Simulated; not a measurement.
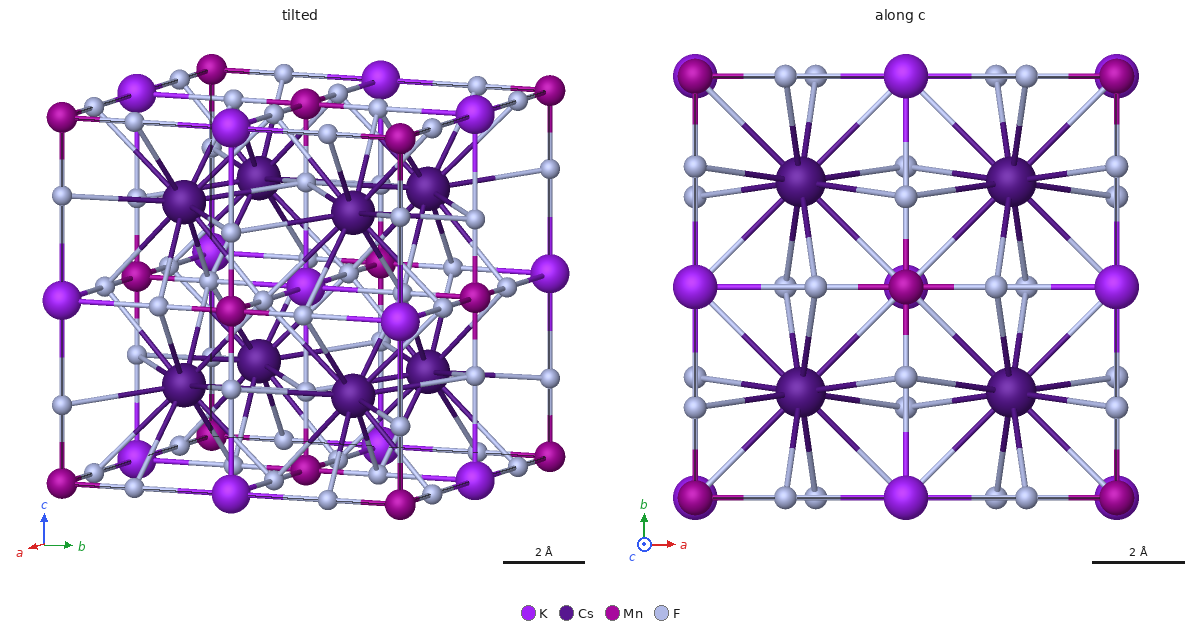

Crystal structure, ball-and-stick style, seen slightly off an axis and along the c axis. The box is the conventional unit cell; atoms on or close to its faces, edges and corners are drawn wherever they repeat.

Cell parameters: a = 9.19 Å, b = 9.19 Å, c = 9.19 Å, α = 90.00°, β = 90.00°, γ = 90.00°.

The composition is Cs$_{2}$KMnF$_{6}$.

Q: Which Bravais lattice does it have?

A: Face-centred cubic.

Q: Which of the 230 space groups is it?

A: Fm-3m (No. 225), with K on 4b, Cs on 8c, Mn on 4a and F on 24e.

Q: Describe the environment of the K atoms.

A: Each K has six F in an octahedral arrangement at about 2.6 Å.

Q: Describe the bonded network.

A: With all bonds counted the structure is a three-dimensional framework. Leaving out the bonds to Cs and K, what remains is separate MnF6 groups.

The structure comes from a structure as deposited in the Crystallography Open Database. Relaxation method: unnamed code, DFT PBE, scalar-relativistic, plane waves, PAW.

The PBE cell relaxation behind this (10 atoms in its input) took 3 min on one thread of Arm Neoverse V2, with a peak memory of 0.79 GiB. Launch command: `dft run input.yaml --threads 1 --pin off --max-ram 2560MiB --backend cpu --events-out ev --progress --plain --runs-dir out`. The host was shared, and the program was a development build.
